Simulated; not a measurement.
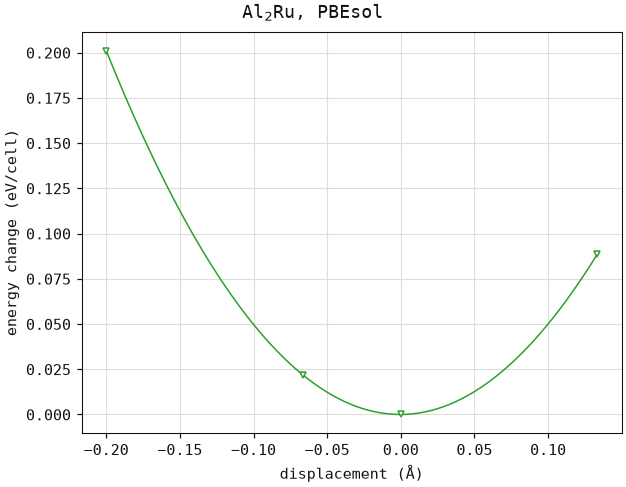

The plot gives the computed energy change against displacement for Al₂Ru, space group I4/mmm (No. 139).

The given structure:
```yaml
crystal:
  lattice:
    - [3.12136, -3.12136, 0.00000]
    - [1.56068, -1.56068, -4.21155]
    - [6.24272, 3.12136, 0.00000]
  atoms:
    - { symbol: Al, position: [0.65908, 0.68185, 0.00000] }
    - { symbol: Al, position: [0.99241, 0.68185, 0.33333] }
    - { symbol: Al, position: [0.32574, 0.68185, 0.66667] }
    - { symbol: Al, position: [0.34092, 0.31815, 0.00000] }
    - { symbol: Al, position: [0.67426, 0.31815, 0.33333] }
    - { symbol: Al, position: [0.00759, 0.31815, 0.66667] }
    - { symbol: Ru, position: [0.00000, 0.00000, 0.00000] }
    - { symbol: Ru, position: [0.33333, 0.00000, 0.33333] }
    - { symbol: Ru, position: [0.66667, 0.00000, 0.66667] }
```

Computed with an electronic-structure code: one atom of a crystal moved along a line, all else fixed, by plane-wave density functional theory with PAW datasets, free energies less that of the undisturbed cell; scalar-relativistic. Level: PBEsol, no spin polarisation.

- wave cutoff: 420 eV
- k mesh: 12×12×12
- occupations: Gaussian
- smearing width: 0.15 eV
- k shift: (0, 0, 0) (mesh steps)
- start: relaxed
- moved atom: 7
- direction: (0, 0, −1) (Cartesian unit vector)

Is the given structure stable along this path?

Yes: the energy rises on both sides of the starting structure, which is therefore a minimum along this path.

The computed values:

| displacement (Å) | energy change (eV/cell) |
| --- | --- |
| −0.2000 | 0.2011 |
| −0.0667 | 0.0220 |
| 0.0000 | 0.0000 |
| 0.1333 | 0.0885 |

Run times: 4 of the runs behind this (PBEsol single point; inputs of 9 atoms) took 28 to 99 s of wall time each, on 1 to 2 threads of Intel Xeon Platinum 8375C (Ice Lake) or Intel Xeon Platinum 8488C (Sapphire Rapids). Launch command of the longest: `dft run input.yaml --threads 1 --pin off --max-ram 2560MiB --backend cpu --events-out ev --progress --plain --runs-dir out`. The hosts were shared, and the program was a development build.
